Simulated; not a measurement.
Geometry relaxation of V₂O₃ (part 1 of 3)

The run: geometry relaxation of V₂O₃ (10 atoms in the cell). Method and program: DFT, PBE, plane-wave PAW, default files, scalar-relativistic, frozen cores, spin-polarised.

It belongs to a series of runs on one base structure; here: z stretched by +3 %, ions relaxed. Figures and captions count atoms from 1; the log counts them from 0 in places.

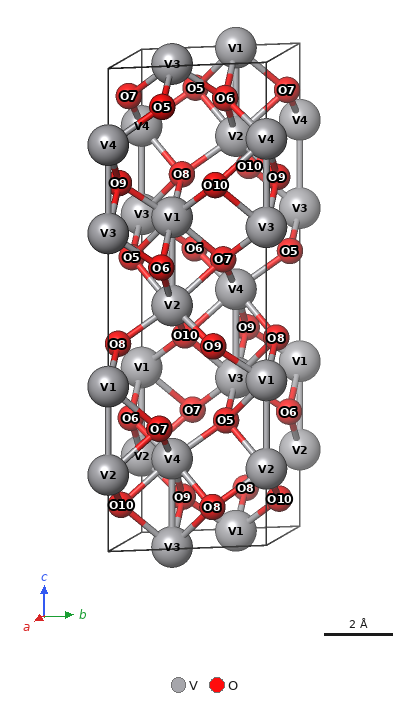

*The structure as given in the input (ball-and-stick view of the cell 3 times as large as that of the calculation, set on its symmetry axes, seen slightly off an axis; atoms are numbered from 1 in the order of the input).*

## Results in brief

| quantity | value |
| --- | --- |
| outcome | converged |
| space group (tolerance 0.01 Å) | R-3c (167) |
| electrons treated | 88 |
| free energy | −15061.9804 eV |
| Fermi energy | 12.730 eV |
| net moment of the cell | 4.65 μB |
| integrated absolute moment | 4.87 μB |
| pressure | −8.67 GPa |
| final volume | 101.59 Å³ |
| field gradient V_zz (10²¹ V/m²) | V −1.15, V −1.15, V −1.15, V −1.15, O −4.21, O −4.21, O −4.21, O −4.21 (the first 8 of 10 sites) |
| largest force (length of the vector) at the end, held atoms and coordinates included | 0.002 eV/Å |
| final cell | a = 5.587 Å, b = 5.587 Å, c = 5.587 Å, α = 52.50°, β = 52.50°, γ = 52.50° |
| hardware | 4 threads of Intel Xeon (Granite Rapids), 32 GiB of memory available, shared host |
| wall time | 32 s (CPU time 2 min) |
| peak memory | 1.2 GiB |

## Notes

The electronic state found may not be the lowest one. The program warns: another magnetic order may lie lower; the SCF threshold is looser than advised for the printed stress. The cell is under a tension of 8.7 GPa at this level, so it is not at its equilibrium volume.

## Input file
```yaml
crystal:
  lattice:
    - [2.4709073542, 1.4265790261, 4.8033334258]
    - [-2.4709073542, 1.4265790261, 4.8033334258]
    - [0.0, -2.8531580522, 4.8033334258]
  atoms:
    - { symbol: V, position: [0.3414049231, 0.3414049231, 0.3414049231], spin: 2.0 }
    - { symbol: V, position: [0.1585950769, 0.1585950769, 0.1585950769], spin: 2.0 }
    - { symbol: V, position: [0.6585950769, 0.6585950769, 0.6585950769], spin: 2.0 }
    - { symbol: V, position: [0.8414049231, 0.8414049231, 0.8414049231], spin: 2.0 }
    - { symbol: O, position: [0.9269047916, 0.25, 0.5730952084] }
    - { symbol: O, position: [0.5730952084, 0.9269047916, 0.25] }
    - { symbol: O, position: [0.25, 0.5730952084, 0.9269047916] }
    - { symbol: O, position: [0.0730952084, 0.75, 0.4269047916] }
    - { symbol: O, position: [0.4269047916, 0.0730952084, 0.75] }
    - { symbol: O, position: [0.75, 0.4269047916, 0.0730952084] }
magnetization:
  spin_polarized: true
kpoints:
  mp_grid: { grid: [9, 9, 9] }
scf:
  occupations: { method: fermi_dirac, width: 0.05 }
hamiltonian:
  xc: pbe
  pseudopotentials: { kind: paw, frozen_core: stored }
output:
  forces: true
  stress: true
  populations: true
  efg: { quadrupole_moments_barn: { V: -0.052, O: -0.02558 } }
  write_density: true
  write_potential: true
  elf: true
  volumetric_format: npy
relax:
  f_tol: 0.02
  max_steps: 60
```

Command:
```bash
dft run input.yaml --threads 4 --pin off --max-ram 8192MiB --backend cpu --events-out ev --progress --plain --runs-dir out
```

## Log
```
Warning: output.stress: scf.convergence.dr2_threshold = 1e-7 eV (the SCF's general default) is looser than the 1e-9 eV advised for a printed stress (1e-10 eV for each atom of the cell: 10). What an SCF threshold leaves in a stress goes as its square root, and in the free energy as the threshold itself, and one threshold admits the most on a small cell: of the crystals measured, under no hybrid functional and no lock of the moments, on runs that ended without the residual-converged pass, on stresses that held no estimate of that error, the worst erred by over 100 MPa in a component at 1e-7 eV an atom and by under 5 at 1e-10. Every solve of this run answers to scf.convergence.dr2_threshold, and the tensor of one is reported: a single SCF on the reported geometry and on this run's grids (its basis.xc_grid and basis.ecutrho_ratio typed), with scf.convergence.dr2_threshold at 1e-9 eV or tighter, prints it and tightens no other solve. Else set scf.convergence.dr2_threshold to 1e-9 eV or tighter. The threshold is an SCF's pass mark: one that does not reach it within its budget of iterations ends unconverged, or closes short of it on a stop that the run arms, and scf.convergence.dr2_threshold's page says what that costs each kind of run
Engine: dft, x86_64-unknown-linux-gnu
Pseudopotentials: kind: paw
Pseudopotential: V, paw, valence charge 13, recommended cutoff 420 eV (normal), V.paw
Pseudopotential: O, paw, valence charge 6, recommended cutoff 420 eV (normal), O.paw
Functional definition: PBE
  parameter kappa = 0.804
  parameter beta = 0.06672455060314922
  exchange = pbe_x(kappa = kappa, mu = beta*pi^2/3)
  correlation = pbe_c(beta = beta)
Crystal: 10 atoms, lattice volume = 101.589 Å³
Basis set: ecut = 420 eV, 1985 PW (Γ), exchange–correlation on 80×80×80 points (8 copies of the dense FFT grid, shifted against one another)
Bands: 58, of which v1, the nominal top of the filled ones, is band 44 counted from 1 (43 counted from 0)
Symmetry: 12 space group operations
Space group: R-3c (ITA 167), of the structure as read, at distance tolerance 4.7e-5 Å
Magnetic group: BNS 167.103 (UNI 1333), of the structure as read, at distance tolerance 4.7e-5 Å
k-points: 85 of 729
Non-local potential: V, projectors of the file, l = 0: 3, l = 1: 2, l = 2: 3, l = 3: 1
Non-local potential: O, projectors of the file, l = 0: 2, l = 1: 2, l = 2: 1
PAW form: soft (Blöchl's): semilocal exchange-correlation on the pseudo side does not see the compensation charge
PAW one-centre angular grid: V, 590 points (default); XC on 64 Gauss nodes
PAW one-centre angular grid: O, 110 points (default); XC on 64 Gauss nodes
Initial density: superposition of atomic densities (chi_scale 0.1, normalization cell, long waves kept (reshape's long-wave potential 0.00 eV rms))
Starting moments: Σ|m| = 8 μB on 4 of 10 sites
Initial wavefunctions: pseudopotential atomic-orbital guess
Functional: x = pbe(κ = 0.804, μ = 0.2195149727645171), c = pbe(β = 0.06672455060314922)
SCF iter   1: F=—  HF=-15060.389326 eV  |F-HF|=—  |Δ(HF+E_count)|=         —  Δρ=4.10e-2 (↑4.10e-2 ↓3.53e-2)  dr2=3.99e0  dr2_m=3.55e-1  M=6.791 μB ∫|m|=7.311 μB  β_m=0.30  ethr=3.10e-3  ⟨swp⟩=6.4  Hψ=33954  notcnv=0  defer=3
Mixer restart at iter 1: flushing history
preconditioner: auto → Kerker (q_TF=auto, 2.664 Å⁻¹)  [metal: Δε(μ)=0.000 eV  Ē_g=9.678 eV  σ=0.050 eV  W_gap=0.00  n_scr=34 (ndim 8)  ℏωp=27.6 eV  f_vac=0.000  D(μ)=12.27/eV (n_scr^D=180)]
spin=Collinear: Kerker preconditioning applied to the charge; magnetization (m = ρ↑ − ρ↓) channel mixes plain (no charge-response kernel on spin).
SCF iter   2: F=—  HF=-15061.292256 eV  |F-HF|=—  |Δ(HF+E_count)|=   9.03e-1  Δρ=2.76e-2 (↑2.76e-2 ↓2.70e-2)  dr2=2.23e0  dr2_m=2.13e-1  M=6.653 μB ∫|m|=7.138 μB  β_m=0.65  ethr=3.10e-3  ⟨swp⟩=2.0  Hψ=12845  notcnv=0  defer=591
SCF iter   3: F=—  HF=-15061.841952 eV  |F-HF|=—  |Δ(HF+E_count)|=   5.50e-1  Δρ=1.12e-2 (↑7.64e-3 ↓1.12e-2)  dr2=3.39e-1  dr2_m=4.55e-2  M=6.110 μB ∫|m|=6.521 μB  β_m=0.82  ethr=2.53e-3  ⟨swp⟩=2.1  Hψ=15250  notcnv=0  defer=591
SCF iter   4: F=—  HF=-15061.843448 eV  |F-HF|=—  |Δ(HF+E_count)|=   1.50e-3  Δρ=1.19e-2 (↑1.19e-2 ↓5.63e-3)  dr2=1.40e-1  dr2_m=4.15e-2  M=5.529 μB ∫|m|=5.883 μB  β_m=0.91  ethr=3.85e-4  ⟨swp⟩=2.5  Hψ=17142  notcnv=0  defer=611
SCF iter   5: F=—  HF=-15061.982610 eV  |F-HF|=—  |Δ(HF+E_count)|=         —  Δρ=9.64e-3 (↑9.64e-3 ↓8.63e-3)  dr2=1.55e-2  dr2_m=7.19e-2  M=4.756 μB ∫|m|=5.033 μB  β_m=0.91  ethr=1.59e-4  ⟨swp⟩=2.2  Hψ=16743  notcnv=0  defer=607
Mixer restart at iter 5: flushing history
SCF iter   6: F=—  HF=-15061.975360 eV  |F-HF|=—  |Δ(HF+E_count)|=   7.25e-3  Δρ=2.43e-3 (↑1.95e-3 ↓2.43e-3)  dr2=2.07e-3  dr2_m=3.67e-3  M=4.692 μB ∫|m|=4.936 μB  β_m=0.95  ethr=1.76e-5  ⟨swp⟩=2.1  Hψ=19589  notcnv=0  defer=580
SCF iter   7: F=—  HF=-15061.976431 eV  |F-HF|=—  |Δ(HF+E_count)|=   1.07e-3  Δρ=7.96e-4 (↑7.64e-4 ↓7.96e-4)  dr2=1.04e-3  dr2_m=2.29e-4  M=4.658 μB ∫|m|=4.885 μB  β_m=0.87  ethr=2.35e-6  ⟨swp⟩=2.0  Hψ=18991  notcnv=0  defer=580
SCF iter   8: F=—  HF=-15061.976183 eV  |F-HF|=—  |Δ(HF+E_count)|=   2.47e-4  Δρ=1.98e-4 (↑1.98e-4 ↓1.32e-4)  dr2=1.41e-4  dr2_m=5.02e-6  M=4.657 μB ∫|m|=4.880 μB  β_m=0.94  ethr=1.18e-6  ⟨swp⟩=2.5  Hψ=16308  notcnv=0  defer=580
SCF iter   9: F=—  HF=-15061.976274 eV  |F-HF|=—  |Δ(HF+E_count)|=   9.10e-5  Δρ=1.26e-4 (↑1.26e-4 ↓9.01e-5)  dr2=5.18e-5  dr2_m=1.22e-6  M=4.657 μB ∫|m|=4.878 μB  β_m=0.87  ethr=1.60e-7  ⟨swp⟩=2.1  Hψ=14858  notcnv=0  defer=580
SCF iter  10: F=—  HF=-15061.976287 eV  |F-HF|=—  |Δ(HF+E_count)|=   1.26e-5  Δρ=4.23e-5 (↑3.59e-5 ↓4.23e-5)  dr2=6.94e-6  dr2_m=2.86e-7  M=4.656 μB ∫|m|=4.877 μB  β_m=0.93  ethr=5.89e-8  ⟨swp⟩=2.0  Hψ=13933  notcnv=0  defer=580
SCF iter  11: F=-15061.976290 eV  HF=-15061.976291 eV  |F-HF|=4.75e-7  |Δ(HF+E_count)|=   3.55e-6  Δρ=2.02e-5 (↑2.02e-5 ↓1.03e-5)  dr2=1.07e-6  dr2_m=3.91e-8  M=4.656 μB ∫|m|=4.877 μB  ethr=7.89e-9  ⟨swp⟩=7.0  Hψ=61223  notcnv=0
SCF 1 converged in 11 iterations: F = -15061.976290 eV  dr2 = 1.07e-6
  greatest PAW one-centre occupation: 1.000 electrons in one spin orbital (limit 2), on the V atom at site 2 (counted from 0), in its partial waves of l = 0
relax step   1: F+E_penalty+E_count = -15061.97629019 eV  Δ(F+E_penalty+E_count) = +0.000e0 eV  max|allowed force component| = 1.096e-1 eV/Å  Δτ_max = 0.0000 Å  (11 SCF iters, dr2 threshold 1.00e-5 eV, accepted)
Initial density: handed on by an earlier stage of this run
Starting moments: Σ|m| = 8 μB on 4 of 10 sites; this step starts from the density that it was given
Initial wavefunctions: those handed on with the density
iter 1 solved again at ethr=6.92e-8 eV; its pass at ethr=3.10e-3 eV (dr2=6.09e-5 eV) is discarded
SCF iter   1: F=—  HF=-15061.978017 eV  |F-HF|=—  |Δ(HF+E_count)|=         —  Δρ=2.35e-4 (↑2.35e-4 ↓2.10e-4)  dr2=6.39e-5  dr2_m=1.14e-5  M=4.662 μB ∫|m|=4.883 μB  β_m=0.65  ethr=6.92e-8  ⟨swp⟩=2.0  Hψ=27734  notcnv=0  defer=561
preconditioner: auto → Kerker (q_TF=auto, 2.364 Å⁻¹)  [metal: Δε(μ)=0.004 eV  Ē_g=9.544 eV  σ=0.050 eV  W_gap=0.02  n_scr=20 (ndim 8)  ℏωp=27.6 eV  f_vac=0.027  D(μ)=3.06/eV (n_scr^D=20)]
spin=Collinear: Kerker preconditioning applied to the charge; magnetization (m = ρ↑ − ρ↓) channel mixes plain (no charge-response kernel on spin).
SCF iter   2: F=—  HF=-15061.978018 eV  |F-HF|=—  |Δ(HF+E_count)|=   1.76e-6  Δρ=1.07e-4 (↑1.07e-4 ↓8.90e-5)  dr2=1.57e-5  dr2_m=2.59e-6  M=4.663 μB ∫|m|=4.884 μB  β_m=0.65  ethr=6.92e-8  ⟨swp⟩=2.0  Hψ=13427  notcnv=0  defer=561
SCF iter   3: F=—  HF=-15061.978020 eV  |F-HF|=—  |Δ(HF+E_count)|=   1.60e-6  Δρ=2.63e-5 (↑2.36e-5 ↓2.63e-5)  dr2=2.31e-6  dr2_m=1.03e-7  M=4.663 μB ∫|m|=4.884 μB  β_m=0.69  ethr=1.78e-8  ⟨swp⟩=2.1  Hψ=13886  notcnv=0  defer=561
SCF iter   4: F=-15061.978020 eV  HF=-15061.978020 eV  |F-HF|=5.09e-8  |Δ(HF+E_count)|=   3.04e-7  Δρ=8.43e-6 (↑8.43e-6 ↓7.28e-6)  dr2=3.14e-7  dr2_m=6.55e-9  M=4.663 μB ∫|m|=4.884 μB  ethr=8.53e-10  ⟨swp⟩=6.3  Hψ=59082  notcnv=0
SCF 2 converged in 4 iterations: F = -15061.978020 eV  dr2 = 3.14e-7
relax step   2: F+E_penalty+E_count = -15061.97801974 eV  Δ(F+E_penalty+E_count) = -1.730e-3 eV  max|allowed force component| = 1.035e-1 eV/Å  Δτ_max = 0.0034 Å  (4 SCF iters, dr2 threshold 7.50e-7 eV, accepted)
SCF iter   1: F=—  HF=-15061.980147 eV  |F-HF|=—  |Δ(HF+E_count)|=         —  Δρ=6.78e-4 (↑6.78e-4 ↓6.48e-4)  dr2=7.80e-4  dr2_m=2.48e-4  M=4.659 μB ∫|m|=4.880 μB  β_m=0.65  ethr=2.20e-6  ⟨swp⟩=2.2  Hψ=19416  notcnv=0  defer=561
preconditioner: auto → Kerker (q_TF=auto, 2.364 Å⁻¹)  [metal: Δε(μ)=0.004 eV  Ē_g=9.549 eV  σ=0.050 eV  W_gap=0.02  n_scr=20 (ndim 8)  ℏωp=27.6 eV  f_vac=0.027  D(μ)=3.10/eV (n_scr^D=20)]
spin=Collinear: Kerker preconditioning applied to the charge; magnetization (m = ρ↑ − ρ↓) channel mixes plain (no charge-response kernel on spin).
SCF iter   2: F=—  HF=-15061.980151 eV  |F-HF|=—  |Δ(HF+E_count)|=   3.89e-6  Δρ=2.79e-4 (↑2.79e-4 ↓2.78e-4)  dr2=2.15e-4  dr2_m=3.67e-5  M=4.659 μB ∫|m|=4.881 μB  β_m=0.65  ethr=8.86e-7  ⟨swp⟩=2.2  Hψ=15235  notcnv=0  defer=561
SCF iter   3: F=—  HF=-15061.980129 eV  |F-HF|=—  |Δ(HF+E_count)|=   2.22e-5  Δρ=5.38e-5 (↑4.94e-5 ↓5.38e-5)  dr2=1.58e-5  dr2_m=6.61e-8  M=4.660 μB ∫|m|=4.881 μB  β_m=0.67  ethr=2.45e-7  ⟨swp⟩=2.0  Hψ=13604  notcnv=0  defer=561
SCF iter   4: F=—  HF=-15061.980124 eV  |F-HF|=—  |Δ(HF+E_count)|=   4.36e-6  Δρ=2.74e-5 (↑2.51e-5 ↓2.74e-5)  dr2=3.00e-6  dr2_m=2.18e-7  M=4.660 μB ∫|m|=4.881 μB  β_m=0.84  ethr=1.80e-8  ⟨swp⟩=2.0  Hψ=13304  notcnv=0  defer=561
SCF iter   5: F=—  HF=-15061.980125 eV  |F-HF|=—  |Δ(HF+E_count)|=   2.89e-8  Δρ=1.73e-5 (↑1.73e-5 ↓1.42e-5)  dr2=9.91e-7  dr2_m=4.31e-9  M=4.660 μB ∫|m|=4.881 μB  β_m=0.92  ethr=3.41e-9  ⟨swp⟩=2.0  Hψ=13613  notcnv=0  defer=561
SCF iter   6: F=-15061.980124 eV  HF=-15061.980124 eV  |F-HF|=1.34e-8  |Δ(HF+E_count)|=   5.60e-8  Δρ=2.10e-6 (↑2.10e-6 ↓1.89e-6)  dr2=1.55e-8  dr2_m=9.81e-11  M=4.660 μB ∫|m|=4.881 μB  ethr=7.61e-10  ⟨swp⟩=8.0  Hψ=52064  notcnv=0
SCF 3 converged in 6 iterations: F = -15061.980124 eV  dr2 = 1.55e-8
  greatest PAW one-centre occupation: 1.000 electrons in one spin orbital (limit 2), on the V atom at site 3 (counted from 0), in its partial waves of l = 0
relax step   3: F+E_penalty+E_count = -15061.98012448 eV  Δ(F+E_penalty+E_count) = -2.105e-3 eV  max|allowed force component| = 4.075e-2 eV/Å  Δτ_max = 0.0048 Å  (6 SCF iters, dr2 threshold 6.69e-7 eV, accepted)
```
